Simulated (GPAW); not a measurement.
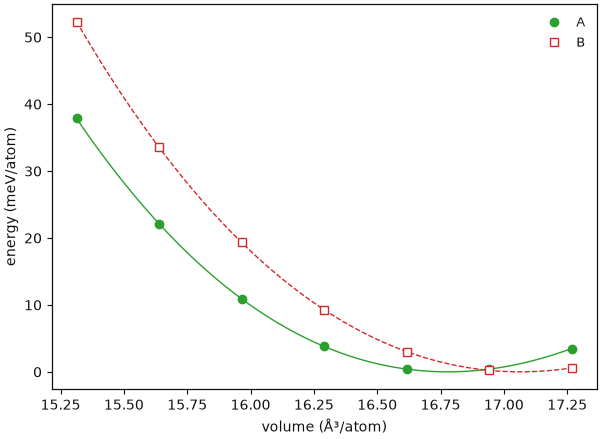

The figure compares two calculations of the energy against volume, each curve from its own zero. The first is for BeSe, space group F-43m (No. 216).

The cell holds 2 atoms.

How it was computed, with GPAW 26.7.0: PAW DFT in plane waves, on a grid or in atomic orbitals, no spin polarisation; energies at scaled volumes of the given cell, shape and fractions fixed, counted from the fit's minimum, third-order Birch-Murnaghan fit. Level: PBE with D3.

k mesh 7×7×7; occupations Fermi–Dirac; smearing width 0.05 eV; potentials GPAW PAW data sets (gpaw data 1.2.1); wave cutoff 800 eV; program settings basis pw.

In the second, the level changes from PBE with D3 to PBE with D3(BJ).

> Which of A and B is the second calculation, and what did the change do?

A. The equilibrium volume falls from 17.07 to 16.78 Å³/atom (−1.7 %) and the bulk modulus rises from 78.6 to 81.8 GPa (+4.1 %).

V0 and the bulk modulus come from third-order Birch–Murnaghan fits.

Wall-clock times with 2 atoms in the input: PBE+D3 equation of state, 39 s on one thread of Arm Neoverse V2; PBE+D3(BJ) equation of state, 51 s on one thread of Arm Neoverse V1. Each time covers all that its run computed. The hosts were shared, so the times are rough.
